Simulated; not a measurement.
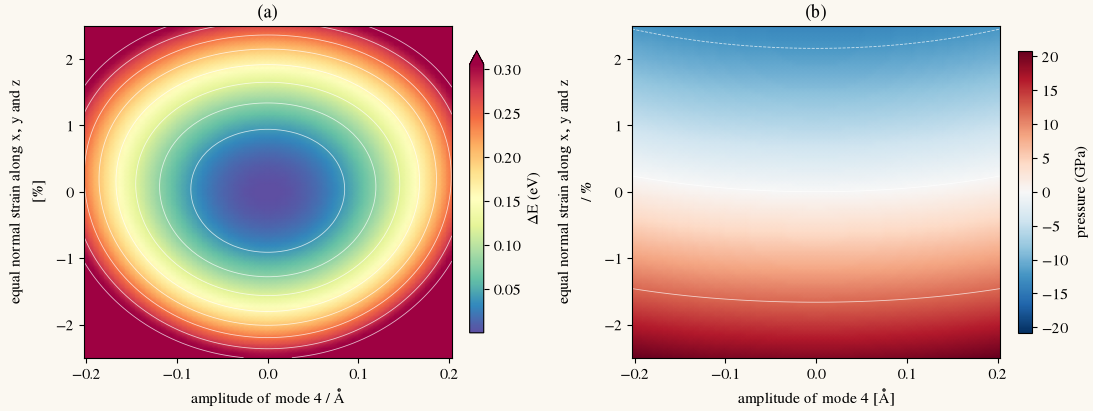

HfO₂ (P4_2/mnm, No. 136; 6 atoms in the cell). The energy is mapped over a normal mode and a strain (zone-centre modes of the 6-atom cell of this scan) (x along [1 0 0], y along [0 1 0], z along [0 0 1] of the conventional cell). The first coordinate is: amplitude of mode 4 (90 cm⁻¹), largest displacement in the unstrained cell; the second: equal normal strain along x, y and z. Nothing is relaxed (the pattern is fixed in fractional coordinates). The scan uses a 7 × 7 grid; 28 points were computed and 21 follow by symmetry. Points are written as (first, second). Energies: eV per cell, counted from the lowest grid point. Theory: DFT PBE, scalar-relativistic, plane waves, PAW. Settings: cutoff 520 eV, k-mesh 6×6×8 in the order of the run's cell vectors, gaussian smearing 0.05 eV, no spin polarisation.

Panel (a) is the energy and panel (b) the computed pressure on the same grid.

The picture shows a smooth colour map with a few white contour lines, one colour for all values above the top of the scale. Between grid points the surface is interpolated.

> How does the pressure vary over the map, and what is it at the lowest grid point?

It runs from −13.6 GPa at (0.000 Å, 2.50 %) to 20.8 GPa at (−0.203 Å, −2.50 %). At the lowest grid point, (0.000 Å, 0.00 %), it is 0.0 GPa.

| second ↓, first → | −0.203 | −0.135 | −0.068 | 0.000 | 0.068 | 0.135 | 0.203 |
| --- | --- | --- | --- | --- | --- | --- | --- |
| 2.50 | −12.2 | −13.0 | −13.4 | −13.6 | −13.4 | −13.0 | −12.2 |
| 1.67 | −8.2 | −9.0 | −9.4 | −9.6 | −9.4 | −9.0 | −8.2 |
| 0.83 | −3.6 | −4.4 | −4.9 | −5.0 | −4.9 | −4.4 | −3.6 |
| 0.00 | 1.5 | 0.7 | 0.2 | 0.0 | 0.2 | 0.7 | 1.5 |
| −0.83 | 7.2 | 6.3 | 5.8 | 5.7 | 5.8 | 6.3 | 7.2 |
| −1.67 | 13.7 | 12.8 | 12.2 | 12.1 | 12.2 | 12.8 | 13.7 |
| −2.50 | 20.8 | 19.8 | 19.3 | 19.1 | 19.3 | 19.8 | 20.8 |

PAW datasets: the set soft_1.

The run behind this (6 atoms in its input) took 12 min on 2 threads of Arm Neoverse N1. The command was `dft run input.yaml --threads 2 --pin off --max-ram 4096MiB --backend cpu --events-out ev --progress --plain --runs-dir out`. The host was shared with other jobs. The program was a development build.
